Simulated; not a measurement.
# Geometry relaxation of GaP

The run: geometry relaxation of GaP (F-43m, 2 atoms in the cell). Method and program: DFT r2SCAN, scalar-relativistic, plane waves, PAW, no spin polarisation.

The structure derives from an entry of the Crystallography Open Database. Figures and captions count atoms from 1; the log counts them from 0 in places.

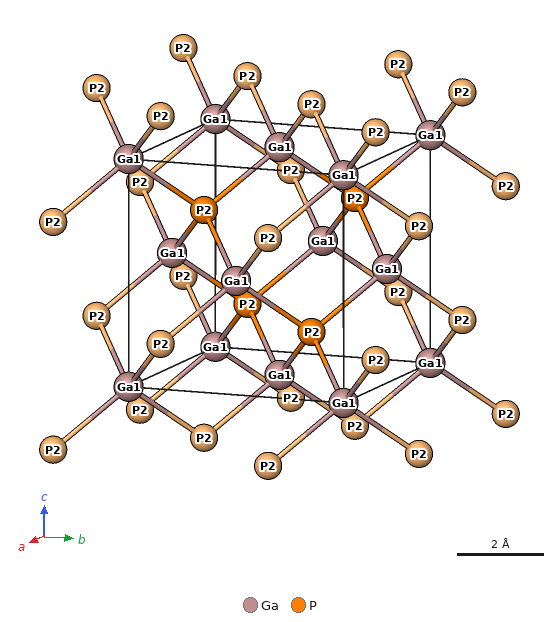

Fig. 1: The input geometry (ball-and-stick view of the cell 4 times as large as that of the calculation, set on its symmetry axes, seen slightly off an axis; neighbours outside the cell are drawn fainter; atoms are numbered from 1 in the order of the input). An atom can appear more than once, as a periodic image.

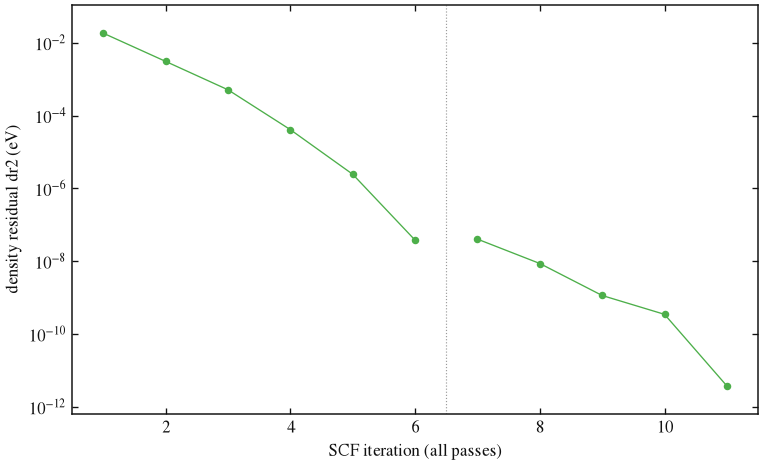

Fig. 2: Convergence of the self-consistent field: density residual dr2 against the SCF iteration. The dotted lines part the SCF passes of the relaxation: geometry steps, rejected trials and re-solves on a re-selected basis. The passes take 6 and 5 iterations.

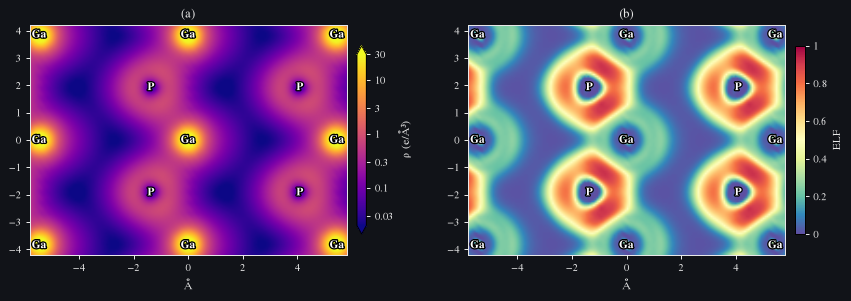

Fig. 3: (a) valence electron density; (b) ELF on the (011) plane of the conventional cell. Ga–P (2.36 Å): ρ is about 0.56 e/Å³ halfway; the ELF is about 0.80 at the midpoint. Away from the nuclei the density in this plane falls to 0.02 e/Å³ at its lowest. In a PAW calculation such maps are meaningful between the atoms, not at the nuclei.

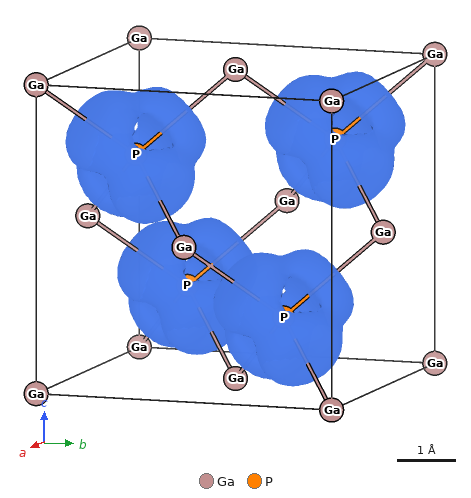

Fig. 4: Isosurface of the ELF at 0.75 (blue), seen slightly off an axis. Only the valence region is drawn (cores and ρ < 0.01 e/Å³ removed). Sticks mark near contacts. The outline is the cell set on symmetry axes. Values along some short contacts: Ga–P (2.36 Å): the ELF is about 0.80 at the midpoint.

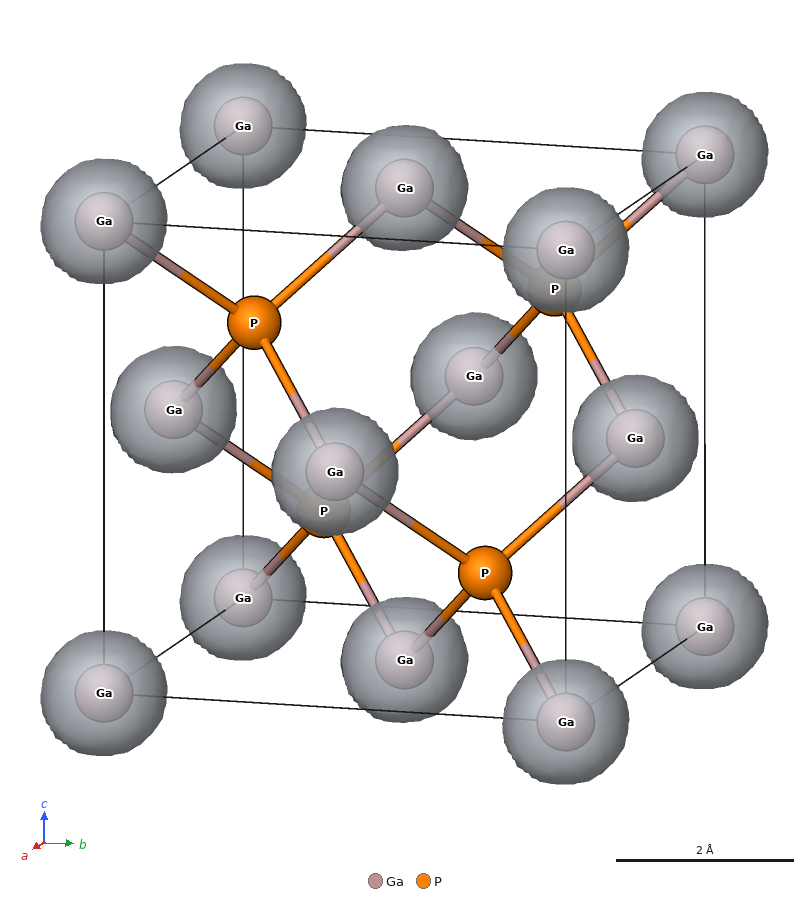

Fig. 5: Isosurface of the valence electron density at 1 e/Å³ (grey), seen slightly off an axis. Sticks mark near contacts. The outline is the cell set on symmetry axes. At this value the density breaks into separate islands; it holds about 50 % of the electrons treated as valence (semicore included). It is pinched off along the Ga–P (2.36 Å) contacts. On the grid the lowest density along these lines, outside the cores, is 0.54 e/Å³ (Ga–P, 2.36 Å).

The input and output of the run follow.

### Input
```yaml
crystal:
  lattice:
    - [0.0, 2.72525, 2.72525]
    - [2.72525, 0.0, 2.72525]
    - [2.72525, 2.72525, 0.0]
  atoms:
    - { symbol: Ga, position: [0.0, 0.0, 0.0] }
    - { symbol: P, position: [0.75, 0.75, 0.75] }
basis:
  ecutwfc: 500
kpoints:
  mp_grid: { grid: [8, 8, 8] }
hamiltonian:
  xc: r2scan
scf:
  occupations: { method: gaussian, width: 0.02 }
output:
  forces: true
  stress: true
  eigenvalues: true
  write_density: true
  write_potential: true
  elf: true
  volumetric_format: npy
relax:
  adjacent_minimum: "off"
  f_tol: 0.005
  max_steps: 80
  cell: { stress_tol: 0.05 }
```

Launch command:
```bash
dft run input.yaml --threads 1 --pin off --max-ram 2560MiB --backend cpu --events-out ev --progress --plain --runs-dir out
```

### Output
```
Engine: dft, x86_64-unknown-linux-gnu
Pseudopotentials: kind: paw
Pseudopotential: Ga, paw, valence charge 13, recommended cutoff 500 eV (meta_gga), Ga.paw
Pseudopotential: P, paw, valence charge 5, recommended cutoff 500 eV (meta_gga), P.paw
Functional definition: r2SCAN
  parameter k0 = 0.174
  parameter k1 = 0.065
  parameter a1 = 4.9479
  exchange = r2scan_x(k0 = k0, k1 = k1, a1 = a1)
  correlation = r2scan_c
Crystal: 2 atoms, lattice volume = 40.481 Å³
Basis set: ecut = 500 eV, 965 PW (Γ), exchange–correlation on 120×120×120 points (64 copies of the dense FFT grid, shifted against one another)
Bands: 13, of which v1, the nominal top of the filled ones, is band 9 counted from 1 (8 counted from 0)
Symmetry: 24 space group operations
Space group: F-43m (ITA 216), of the structure as read, at distance tolerance 3.4e-5 Å
k-points: 29 of 512 (time reversal used)
Non-local potential: Ga, projectors of the file, l = 0: 2, l = 1: 2, l = 2: 3, l = 3: 1
Non-local potential: P, projectors of the file, l = 0: 2, l = 1: 2, l = 2: 2
PAW form: soft (Blöchl's): semilocal exchange-correlation on the pseudo side does not see the compensation charge
PAW frozen core: Ga, regenerated for the run's functional (the file was generated under x = pbe(κ = 0.804, μ = 0.2195149727645171), c = pbe(β = 0.06672455060314922))
PAW frozen core: P, regenerated for the run's functional (the file was generated under x = pbe(κ = 0.804, μ = 0.2195149727645171), c = pbe(β = 0.06672455060314922))
PAW one-centre angular grid: Ga, 590 points (default); XC on 160 Gauss nodes
PAW one-centre angular grid: P, 302 points (default); XC on 160 Gauss nodes
Initial density: superposition of atomic densities (neutral atoms: chi_scale 0, normalization atom), corrected by the library's trained network
Initial wavefunctions: pseudopotential atomic-orbital guess
Functional: x = r2scan, c = r2scan; τ floored in thin density (d = 2e-4 eV/Å³)
SCF iter   1: F=—  HF=-4550.473694 eV  |F-HF|=—  |Δ(HF+E_count)|=         —  Δρ=8.76e-3  dr2=1.84e-2  dr2_τ=7.36e-3  ethr=1.77e-3  ⟨swp⟩=6.2  Hψ=2547  notcnv=0
preconditioner: auto → none  [insulator: Δε(μ)=1.828 eV  Ē_g=16.401 eV  σ=0.020 eV  W_gap=1.00  n_scr=14 (ndim 8)  ℏωp=24.8 eV  f_vac=0.013  D(μ)=0.00/eV (n_scr^D=0)  ε∞_Penn≈3.3]
SCF iter   2: F=—  HF=-4550.484174 eV  |F-HF|=—  |Δ(HF+E_count)|=   1.05e-2  Δρ=2.32e-3  dr2=3.09e-3  dr2_τ=9.72e-5  ethr=1.02e-4  ⟨swp⟩=3.0  Hψ=1080  notcnv=0
SCF iter   3: F=—  HF=-4550.482640 eV  |F-HF|=—  |Δ(HF+E_count)|=   1.53e-3  Δρ=1.72e-3  dr2=5.13e-4  dr2_τ=7.43e-6  ethr=1.72e-5  ⟨swp⟩=2.1  Hψ=758  notcnv=0
SCF iter   4: F=—  HF=-4550.482870 eV  |F-HF|=—  |Δ(HF+E_count)|=   2.30e-4  Δρ=2.43e-4  dr2=4.12e-5  dr2_τ=4.91e-7  ethr=2.85e-6  ⟨swp⟩=2.9  Hψ=685  notcnv=0
SCF iter   5: F=—  HF=-4550.482855 eV  |F-HF|=—  |Δ(HF+E_count)|=   1.48e-5  Δρ=8.38e-5  dr2=2.45e-6  dr2_τ=2.90e-8  ethr=2.29e-7  ⟨swp⟩=2.0  Hψ=468  notcnv=0
SCF iter   6: F=-4550.482855 eV  HF=-4550.482855 eV  |F-HF|=5.98e-8  |Δ(HF+E_count)|=   6.12e-7  Δρ=9.71e-6  dr2=3.80e-8  dr2_τ=3.44e-9  ethr=5.56e-10  ⟨swp⟩=10.4  Hψ=3413  notcnv=0
SCF 1 converged in 6 iterations: F = -4550.482855 eV  dr2 = 3.80e-8
  greatest PAW one-centre occupation: 0.993 electrons in one spin orbital (limit 2), on the Ga atom at site 0 (counted from 0), in its partial waves of l = 2
relax step   1: F+E_penalty+E_count = -4550.48285462 eV  Δ(F+E_penalty+E_count) = +0.000e0 eV  max|allowed force component| = 2.591e-16 eV/Å  Δτ_max = 0.0000 Å  P = +0.043 GPa  Ω = 40.481 Å³  (6 SCF iters, dr2 threshold 1.00e-7 eV, accepted)
Initial density: handed on by an earlier stage of this run
Initial wavefunctions: pseudopotential atomic-orbital guess (no wavefunctions were taken with the density)
iter 1 solved again at ethr=1.07e-6 eV; its pass at ethr=3.10e-3 eV (dr2=1.92e-4 eV) is discarded
SCF iter   1: F=—  HF=-4550.482852 eV  |F-HF|=—  |Δ(HF+E_count)|=         —  Δρ=1.03e-5  dr2=4.06e-8  dr2_τ=3.30e-9  ethr=1.07e-6  ⟨swp⟩=3.0  Hψ=3477  notcnv=0
eigensolver tolerance schedule: the retry pair's looser diagonalisation over-reported the residual by 4725.47 of it (diagonalisation noise at an unbounded share of the residual, at the tolerance the schedule requests for it); recorded, not acted on — ethr = c·dr2/N_el stays at c = 1.0e-1
preconditioner: auto → none  [insulator: Δε(μ)=1.894 eV  Ē_g=16.252 eV  σ=0.020 eV  W_gap=1.00  n_scr=14 (ndim 8)  ℏωp=24.8 eV  f_vac=0.008  D(μ)=0.00/eV (n_scr^D=0)  ε∞_Penn≈3.3]
SCF iter   2: F=—  HF=-4550.482855 eV  |F-HF|=—  |Δ(HF+E_count)|=   2.92e-6  Δρ=6.66e-6  dr2=8.70e-9  dr2_τ=2.15e-10  ethr=2.26e-10  ⟨swp⟩=3.2  Hψ=840  notcnv=0
SCF iter   3: F=—  HF=-4550.482855 eV  |F-HF|=—  |Δ(HF+E_count)|=  1.27e-10  Δρ=2.43e-6  dr2=1.15e-9  dr2_τ=2.79e-11  ethr=4.83e-11  ⟨swp⟩=2.0  Hψ=635  notcnv=0
SCF iter   4: F=—  HF=-4550.482855 eV  |F-HF|=—  |Δ(HF+E_count)|=   1.13e-9  Δρ=9.87e-7  dr2=3.49e-10  dr2_τ=6.49e-12  ethr=6.39e-12  ⟨swp⟩=2.4  Hψ=590  notcnv=0
SCF iter   5: F=-4550.482855 eV  HF=-4550.482855 eV  |F-HF|=5.46e-12  |Δ(HF+E_count)|=  8.73e-11  Δρ=1.22e-7  dr2=3.77e-12  dr2_τ=1.65e-13  ethr=1.00e-12  ⟨swp⟩=5.7  Hψ=2121  notcnv=0
SCF 2 converged in 5 iterations: F = -4550.482855 eV  dr2 = 3.77e-12
relax step   2: F+E_penalty+E_count = -4550.48285466 eV  Δ(F+E_penalty+E_count) = -3.861e-8 eV  max|allowed force component| = 2.591e-16 eV/Å  Δτ_max = 0.0000 Å  P = +0.043 GPa  Ω = 40.481 Å³  stress off target by 4.30e-2 GPa  SCF on the basis re-selected at this cell (its energy is not comparable with the rows above)  (5 SCF iters)
basis re-selected at this cell: Δ(F+E_penalty+E_count) = -3.861e-8 eV, ΔP = -0.000 GPa vs the last step (what re-selecting the basis moved, of the pressure what is left beyond the Pulay correction that the steps carried, after the strain that the cell walked since its last selection, with what the two solves' SCF thresholds leave and, on support functions, any second-order correction that the steps lacked; it is no measure of the basis error at this ecutwfc). This SCF's stress stands 4.30e-2 GPa from its target on what of the cell is left free (relax.cell.stress_tol is 5.00e-2 GPa) and its largest allowed force component is 2.59e-16 eV/Å (relax.f_tol is 5.00e-3 eV/Å): within both
SCF converged after 5 iterations
Free energy (F): -4550.482855 eV
Harris-Foulkes:  -4550.482855 eV  (|F-HF|=5.46e-12)
Internal energy: -4550.482855 eV  (E = F + TS)
E sigma→0 (E₀):  -4550.482855 eV
Fermi energy:    7.846858 eV
--- Per-component energies (eV) ---
  E_band       = -67.627275
  E_kinetic    = 185.481863
  E_local      = -2202.697909  (includes V_loc(G=0)·N_el)
  E_nonlocal   = 460.450784
  E_hartree    = 1020.486189
  E_xc         = -120.990361
  E_vxc        = -124.834789  (∫ρ·V_xc dr)
  E_paw        = -2579.824523  (= ΣΔE_a)
  E_vpaw       = -433.015092  (= ΣTr[D̂ρ^β])
  E_aug_tail   = -0.000042  (compensation charges beyond the density's cutoff)
  E_vtau       = 6.015546  (kinetic-family band-sum trace: ∫τ·v_τ [+ j·A + Jᵃ·Aᵃ] dr)
  E_ewald      = -1312.644944
  E_core_change = -0.743912  (= ΣΔE_core)
  E_smearing   = -0.000000  (= −TS)
  E_closure    = -0.000000  (closes the sum)
  Σ components = -4550.482855   (vs F -4550.482855, Δ=0.00e0)
--- Forces (eV/Å), atoms counted from 1 ---
  atom   1  Ga    -0.00000000     0.00000000    -0.00000000
  atom   2  P      0.00000000    -0.00000000    -0.00000000
  max |Σ_I F_I| component: 1.48e-16 eV/Å
--- Stress (GPa, compression-positive) ---
        0.043013       0.000000       0.000000
        0.000000       0.043013       0.000000
       -0.000000       0.000000       0.043013
  P = ⅓ Tr σ = 0.0430 GPa (0.430 kbar)
--- Band table (eV; the first three rows and the last of 29) ---
  k-point 0: bands = ["-8.0890", "-8.0890", "-8.0890", "-7.9766", "-7.9766", "-6.1261", "6.8997", "6.8997", "6.8997", "9.2650", "11.0727", "11.0727", "11.0727"]
  k-point 1: bands = ["-8.1055", "-8.0840", "-8.0840", "-7.9766", "-7.9766", "-5.9125", "5.2755", "6.6607", "6.6607", "9.7931", "11.4390", "11.4390", "11.7587"]
  k-point 2: bands = ["-8.1405", "-8.0731", "-8.0731", "-7.9752", "-7.9752", "-5.3100", "2.9326", "6.2077", "6.2077", "9.4448", "11.9688", "11.9688", "13.7894"]
  k-point 28: bands = ["-8.2018", "-8.0460", "-8.0241", "-7.9930", "-7.9671", "-2.9345", "0.1608", "3.1872", "3.3570", "11.9327", "12.1949", "13.4411", "13.4836"]
--- Relaxed structure (1 steps of the walk, 1 accepted, 1 SCFs on fresh bases) ---
  F+E_penalty+E_count = -4550.48285466 eV   max|allowed force component| = 2.591e-16 eV/Å   (the final SCF, on the basis selected at the relaxed cell)
  cell:  # Å, volume = 40.4808 Å³
    - [0.0, 2.72525, 2.72525]
    - [2.72525, 0.0, 2.72525]
    - [2.72525, 2.72525, 0.0]
  atoms:
    - { symbol: Ga, position: [0.0, 0.0, 0.0] }
    - { symbol: P, position: [0.75, 0.75, 0.75] }
```

### Trajectory as extended XYZ (Å, eV, eV/Å), 2 frames, from step=1 to step=2
```
2
Lattice="0.0000 2.7252 2.7252 2.7252 0.0000 2.7252 2.7252 2.7252 0.0000" Properties=species:S:1:pos:R:3:forces:R:3 step=1 energy=-4550.48286 pressure_GPa=0.04
Ga    0.0000    0.0000    0.0000    0.0000   0.0000   0.0000
P     4.0879    4.0879    4.0879    0.0000   0.0000   0.0000
2
Lattice="0.0000 2.7252 2.7252 2.7252 0.0000 2.7252 2.7252 2.7252 0.0000" Properties=species:S:1:pos:R:3:forces:R:3 step=2 energy=-4550.48286 pressure_GPa=0.04
Ga    0.0000    0.0000    0.0000    0.0000   0.0000   0.0000
P     4.0879    4.0879    4.0879    0.0000   0.0000   0.0000
```

### Summary

```json
{"quantity": "outcome", "value": "converged"}
{"quantity": "space group (tolerance 0.01 Å)", "value": "F-43m (216)"}
{"quantity": "electrons treated", "value": "18"}
{"quantity": "free energy", "value": "−4550.4829 eV"}
{"quantity": "Fermi energy", "value": "7.847 eV"}
{"quantity": "gap on the k-point mesh", "value": "1.89 eV"}
{"quantity": "pressure", "value": "0.04 GPa"}
{"quantity": "final volume", "value": "40.48 Å³"}
{"quantity": "largest force (length of the vector) at the end", "value": "under 0.001 eV/Å"}
{"quantity": "final cell", "value": "a = 3.854 Å, b = 3.854 Å, c = 3.854 Å, α = 60.00°, β = 60.00°, γ = 60.00°"}
{"quantity": "hardware", "value": "1 thread of Intel Xeon @ 2.50GHz (Skylake/Cascade Lake), 189 GiB of memory available, shared host"}
{"quantity": "wall time", "value": "16 s"}
{"quantity": "peak memory", "value": "0.47 GiB"}
```
